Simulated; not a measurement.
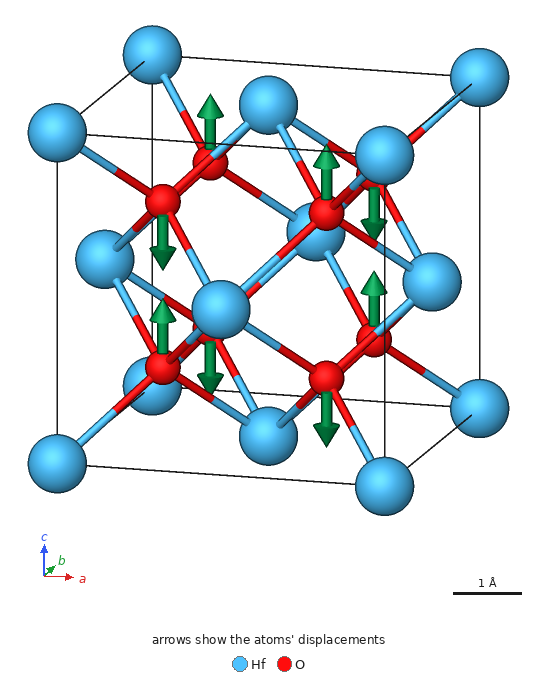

One vibrational mode of crystalline HfO$_{2}$ relaxed at −1 GPa at the zone centre. The green arrows give the relative displacements of the atoms. The picture is a ball-and-stick view of the conventional cell (4 times the calculation's cell), seen slightly off an axis. Lengths and directions refer to the drawn axes.

Level of theory: DFT PBEsol, scalar-relativistic, plane waves, PAW.

Input
```yaml
crystal:
  lattice:
    - [0.0, 2.5250927329, 2.5250927329]
    - [2.5250927329, 0.0, 2.5250927329]
    - [2.5250927329, 2.5250927329, 0.0]
  atoms:
    - { symbol: Hf, position: [0.0, 0.0, 0.0] }
    - { symbol: O, position: [0.25, 0.25, 0.25] }
    - { symbol: O, position: [0.75, 0.75, 0.75] }
basis:
  ecutwfc: 420
kpoints:
  mp_grid: { grid: [8, 8, 8] }
hamiltonian:
  xc: pbesol
scf:
  occupations: { method: fixed }
output:
  eigenvalues: true
phonons:
  method: dfpt
  dielectric: true
  rigid_motions: translations
  eigenvectors: true
```

Command:
```bash
dft run input.yaml --threads 1 --pin off --max-ram 3072MiB --backend cpu --events-out ev --progress --plain --runs-dir out
```

Frequencies are those without the non-analytic (LO–TO) term.

**Give the symmetry, activity and frequency of this mode.**

This is the T₂g mode (triply degenerate; one member of the set is drawn) at 71.5 meV, the highest optical level, Raman-active by symmetry. The Hf atoms stay at rest; atoms of one kind move against one another, with no net shift of their sublattice.

Cost: the PBEsol phonon run behind this took 35 s of wall time on one thread of Intel Xeon Platinum 8488C (Sapphire Rapids), with a peak memory of 0.65 GiB. The host was shared, and the program was a development build.
